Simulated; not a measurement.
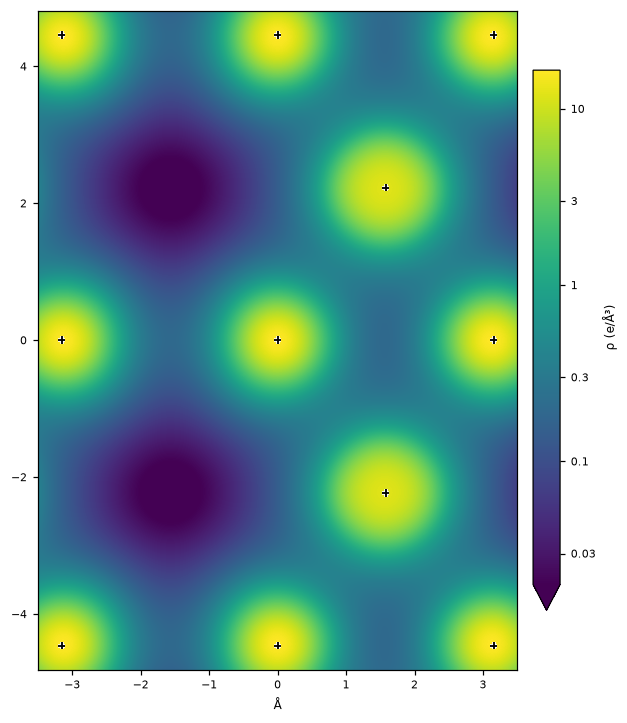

The valence pseudo-density on a plane through atoms (crosses mark nuclei in the plane).

The calculation used DFT LDA, scalar-relativistic, plane waves, PAW.

Candidates:
A. MnRh, a = 2.90 Å, b = 2.90 Å, c = 2.90 Å, α = 90.00°, β = 90.00°, γ = 90.00°. Space group Pm-3m; computed pressure about 15 GPa in this cell; spin-polarised.
B. Sn₂Pt, a = 6.31 Å, b = 6.31 Å, c = 6.31 Å, α = 90.00°, β = 90.00°, γ = 90.00°. Space group Fm-3m; computed pressure about 6 GPa in this cell.
C. AlGa₃N₄, a = 4.43 Å, b = 4.43 Å, c = 4.43 Å, α = 90.00°, β = 90.00°, γ = 90.00°. Space group P-43m; a cell that goes back to a database of computed crystals (as listed there, or changed since), not necessarily the ambient phase.

### Which system is this?

Candidate B: Sn₂Pt on the (101) plane of the conventional cell, which holds Sn and Pt. Sn–Pt (2.73 Å): ρ at the midpoint is about 0.4 e/Å³.

Cost: 3 timed runs behind this (LDA cell relaxation; inputs of 2 to 8 atoms) took 23 to 49 s of wall time each, on 1 to 2 threads of various Arm Neoverse and Intel Xeon processors. The hosts were shared, so the times are rough. The program was a development build.
